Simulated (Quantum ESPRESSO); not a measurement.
# A series of single points on ScAg

System: ScAg (Pm-3m, 2 atoms in the cell).
Method: Kohn-Sham DFT of a periodic cell, PBE, SSSP 1.3 efficiency PBE, no spin polarisation (Quantum ESPRESSO 7.5).

The 7 runs differ only in the geometry, by an even scaling of the cell at fixed fractional positions. The structure derives from an entry of the Crystallography Open Database.

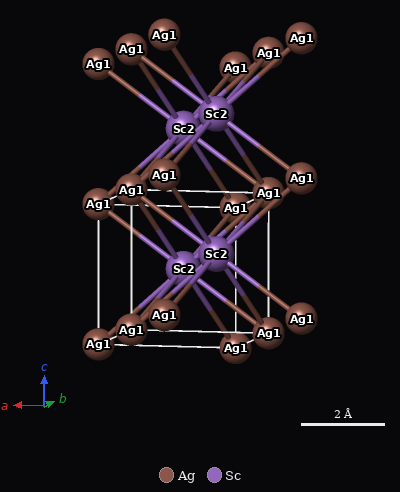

Figure 1. The structure of run 4 (ball-and-stick view of the cell of the calculation, repeated 1 × 2 × 2, seen at an oblique angle; atoms are numbered from 1 in the order of the input).

### Input file of run 4
```
&CONTROL
  calculation = 'scf'
  prefix = 'pwscf'
  outdir = './tmp'
  pseudo_dir = './pseudo'
  tprnfor = .true.
  tstress = .true.
  disk_io = 'low'
/
&SYSTEM
  ibrav = 0
  nat = 2
  ntyp = 2
  ecutwfc = 60
  nbnd = 22
  occupations = 'smearing'
  smearing = 'fd'
  degauss = 0.00367493
/
&ELECTRONS
  conv_thr = 4d-10
  electron_maxstep = 120
  mixing_beta = 0.5
/
ATOMIC_SPECIES
Ag   107.8682 Ag_ONCV_PBE-1.0.oncvpsp.upf
Sc    44.9559 Sc_ONCV_PBE-1.0.oncvpsp.upf
CELL_PARAMETERS angstrom
   3.4120000000    0.0000000000    0.0000000000
   0.0000000000    3.4120000000    0.0000000000
   0.0000000000    0.0000000000    3.4120000000
ATOMIC_POSITIONS crystal
Ag     0.0000000000    0.0000000000    0.0000000000
Sc     0.5000000000    0.5000000000    0.5000000000
K_POINTS automatic
8 8 8 0 0 0
```

### File pp_density.in of run 4
```
&INPUTPP
  prefix = 'pwscf'
  outdir = './tmp'
  filplot = 'density.dat'
  plot_num = 0
/
&PLOT
  nfile = 1
  filepp(1) = 'density.dat'
  iflag = 3
  output_format = 6
  fileout = 'density.cube'
/
```

### File pp_potential.in of run 4
```
&INPUTPP
  prefix = 'pwscf'
  outdir = './tmp'
  filplot = 'potential.dat'
  plot_num = 11
/
&PLOT
  nfile = 1
  filepp(1) = 'potential.dat'
  iflag = 3
  output_format = 6
  fileout = 'potential.cube'
/
```

### File pp_elf.in of run 4
```
&INPUTPP
  prefix = 'pwscf'
  outdir = './tmp'
  filplot = 'elf.dat'
  plot_num = 8
/
&PLOT
  nfile = 1
  filepp(1) = 'elf.dat'
  iflag = 3
  output_format = 6
  fileout = 'elf.cube'
/
```

Command:
```bash
OMP_NUM_THREADS=1 pw.x -in pw.in > pw.out
OMP_NUM_THREADS=1 pp.x -in pp_density.in > pp_density.out
OMP_NUM_THREADS=1 pp.x -in pp_potential.in > pp_potential.out
OMP_NUM_THREADS=1 pp.x -in pp_elf.in > pp_elf.out
```

Run 6 has the same physical settings and fractional positions; its lattice vectors (Å) are:
```
   3.456900    0.000000    0.000000
   0.000000    3.456900    0.000000
   0.000000    0.000000    3.456900
```

### Results, with one run withheld

| run | volume per atom (Å³) | free energy per atom, from the lowest run given (meV) | pressure (GPa) |
| --- | --- | --- | --- |
| 1 | 18.669 | 38.24 | 8.16 |
| 2 | 19.066 | 20.95 | 5.81 |
| 3 | 19.464 | 9.18 | 3.71 |
| 4 | 19.861 | 2.36 | 1.82 |
| 5 | 20.258 | 0.00 | 0.12 |
| 6 | 20.655 | ? | ? |
| 7 | 21.052 | 6.77 | −2.76 |

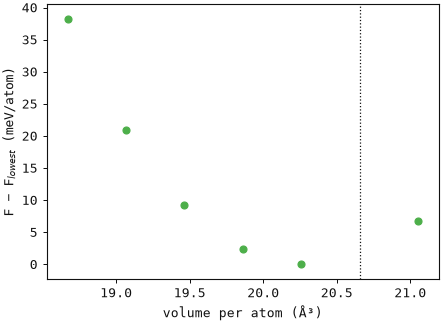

Figure 2. Free energy per atom of the runs given; the dotted line marks run 6.

What should run 6 give?

A cubic polynomial in V^(−2/3) (the Birch–Murnaghan form), fitted to the 6 runs given, misses them by at most 0.01 meV per atom. With x = V^(−2/3) − 0.13708 Å⁻², it reads F = 4.5123 + 3423.4 x + 6.5073e+05 x² + 1.3368e+06 x³ (meV per atom). At run 6 it gives 1.60 meV per atom, and the run itself gives 1.60. The slope of the fit gives a pressure −dF/dV of −1.39 GPa there, and the run prints −1.40 GPa. The fit has its minimum at 20.289 Å³ per atom, where V d²F/dV² gives 81.2 GPa: the bulk modulus at this level, since symmetry fixes the shape and the positions.

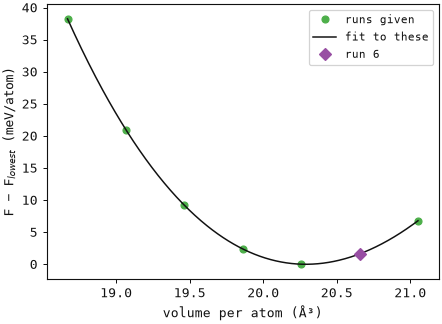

Figure 3. The fit and the withheld run.

### Some lines of the output (run 6)
```
[...]
     total energy              =    -379.19638180 Ry
     total energy              =    -379.21870788 Ry
     total energy              =    -379.23595536 Ry
     total energy              =    -379.23646910 Ry
     total energy              =    -379.23648233 Ry
     total energy              =    -379.23648215 Ry
     total energy              =    -379.23648454 Ry
     total energy              =    -379.23648455 Ry
     total energy              =    -379.23648456 Ry
     the Fermi energy is    13.4830 ev
!    total energy              =    -379.23648456 Ry
     The total energy is F=E-TS. E is the sum of the following terms:
     Computing stress (Cartesian axis) and pressure
          total   stress  (Ry/bohr**3)                   (kbar)     P=      -13.95
```

Cost: 7 timed runs behind this (PBE single point; inputs of 2 atoms) took 14 to 25 s of wall time each (median 16 s), on one thread of Arm Neoverse V1. The hosts were shared with other jobs.
